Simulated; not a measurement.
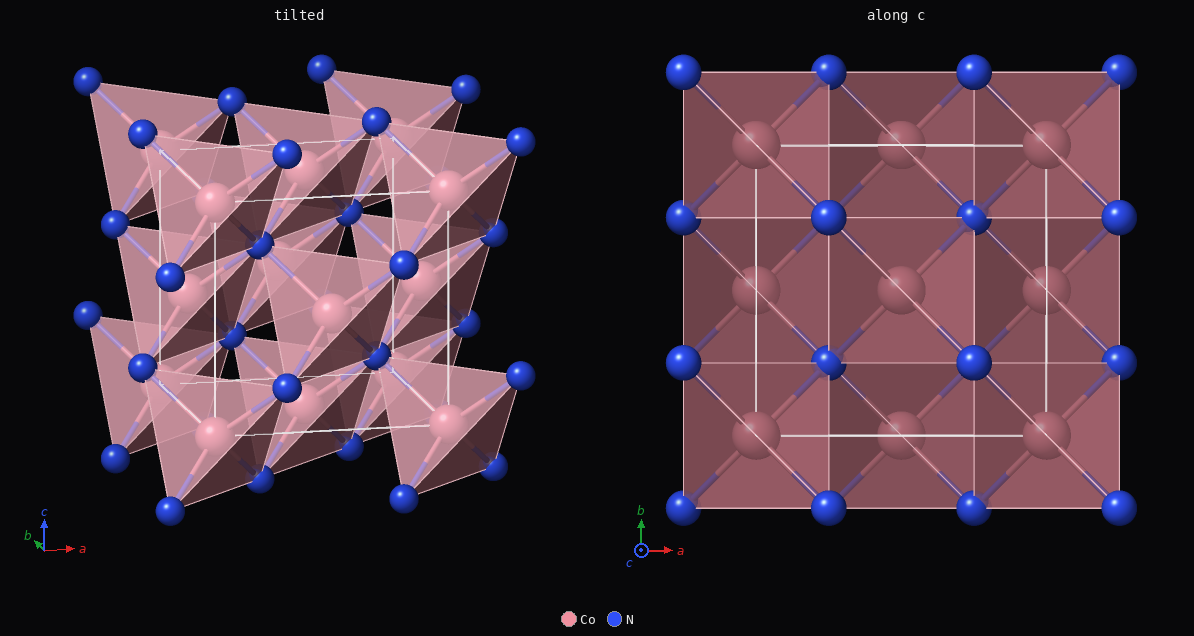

Crystal structure, polyhedral style, seen slightly off an axis and along the c axis. The frame is the conventional unit cell; atoms at its boundary are shown with their periodic copies. A few atoms beyond the faces are included. Cell: a = 4.25 Å, b = 4.25 Å, c = 4.25 Å, α = 90.00°, β = 90.00°, γ = 90.00°.

The structure was taken from a structure listed in the Materials Project. Earlier steps of the study may have refined or changed the cell and positions. It was the input of a calculation with the program.

> What structure is drawn here?

This is CoN. Its lattice is face-centred cubic, its space group F-43m (No. 216). It adopts the structure known as zinc blende (sphalerite type). One cell contains 4 Co, 4 N, 8 atoms in all. The polyhedra are CoN4 tetrahedra; they share corners. Co is coordinated by four N in a tetrahedral arrangement at about 1.8 Å. The coordination shell of N holds four Co in a tetrahedral arrangement at about 1.8 Å.

Level of theory and settings: DFT PBE, scalar-relativistic, plane waves, PAW, wavefunction cutoff 420 eV, k-points about 0.14 Å⁻¹ apart, Gaussian smearing of 0.1 eV, no spin polarisation (a spin-restricted run, not always the ground state).

> Does it come out as a metal, or with a gap?

A metal: bands cross the Fermi level.

> List the Bader charges.

Co +1.01 e; N -1.01 e.

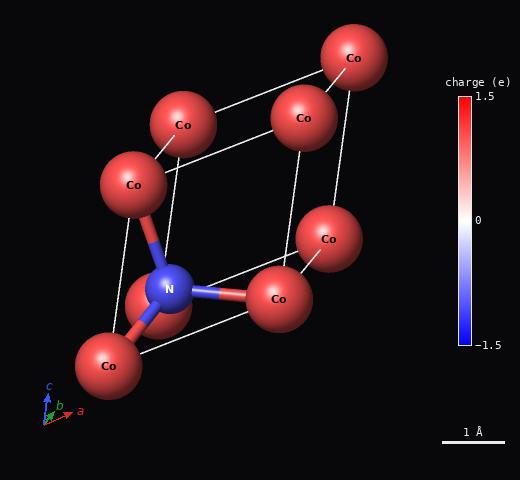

The atoms coloured by those charges. The run's cell of 2 atoms is drawn, so axes and origin can differ from the first picture.

> Is the structure in equilibrium?

Yes. All forces vanish to within 0.01 eV/Å. The pressure is 0.0 GPa, close to zero.

Run time: the PBE single point behind this (2 atoms in its input) took 36 s of wall time on one thread of Arm Neoverse V1. Command: `dft run input.yaml --threads 1 --pin off --max-ram 2560MiB --backend cpu --events-out ev --progress --plain --runs-dir out`. The host was shared, and the program was a development build.
